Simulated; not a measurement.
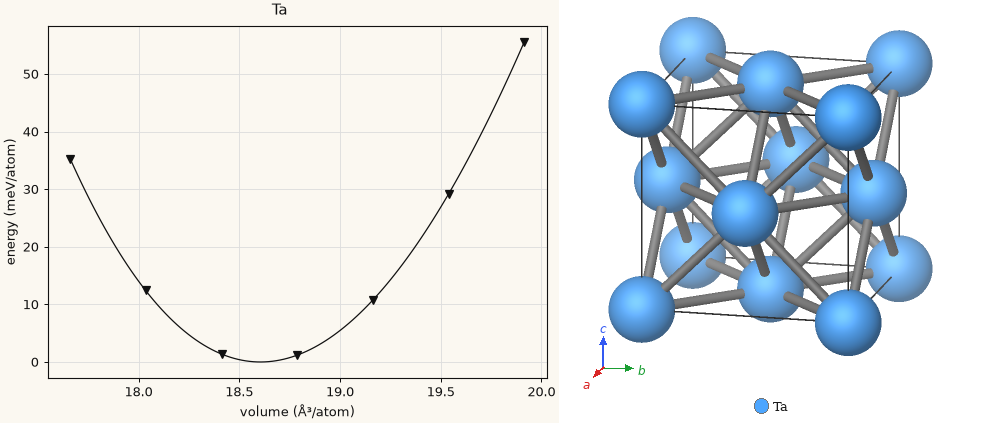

The picture above shows the energy against volume for Ta, space group Fm-3m (No. 225). The conventional cell is drawn beside the plot.

The given structure:
```yaml
crystal:
  lattice:
    - [0.00000, 2.11000, 2.11000]
    - [2.11000, 0.00000, 2.11000]
    - [2.11000, 2.11000, 0.00000]
  atoms:
    - { symbol: Ta, position: [0.00000, 0.00000, 0.00000] }
```

Computed with an electronic-structure code: plane-wave DFT, no spin polarisation; energies at scaled volumes of the given cell, shape and fractions fixed, counted from the fit's minimum, third-order Birch-Murnaghan fit. Level: HSE06.

k mesh 6×6×6; occupations Fermi–Dirac; smearing width 0.05 eV; potentials built-in PAW; wave cutoff 420 eV; density cutoff 1680 eV.

This calculation gives: equilibrium volume 18.61 Å³/atom and bulk modulus 216 GPa.

Now the level changes from HSE06 to r2SCAN. The second calculation uses wave cutoff 500.0 eV and k mesh 11×11×11. Predict the effect.

The equilibrium volume hardly changes (18.61 and 18.66 Å³/atom) and the bulk modulus falls from 216 to 200 GPa (−7.4 %).

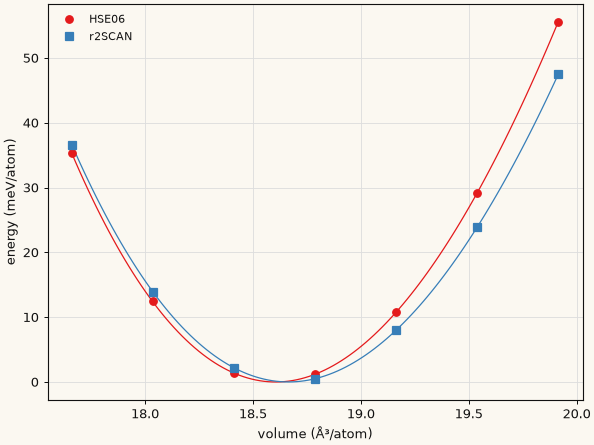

The two results together.

For HSE06, limits of the calculation: coarse k mesh.

V0 and the bulk modulus come from third-order Birch–Murnaghan fits.

Timing: 16 timed runs behind this took 0.87 to 69 s of wall time each (median 7.4 s), on 2 threads of AMD EPYC 7B13 (Zen 3) or AMD EPYC 7R13 (Zen 3), plus one NVIDIA H100 GPU for 7 of the runs. For example: r2SCAN single point (7 runs), 0.87 to 1.1 s each on 2 threads; HSE06 equation of state, 69 s on 2 threads. Each time covers all that its run computed. The hosts were shared, so the times are rough. The program was a development build.
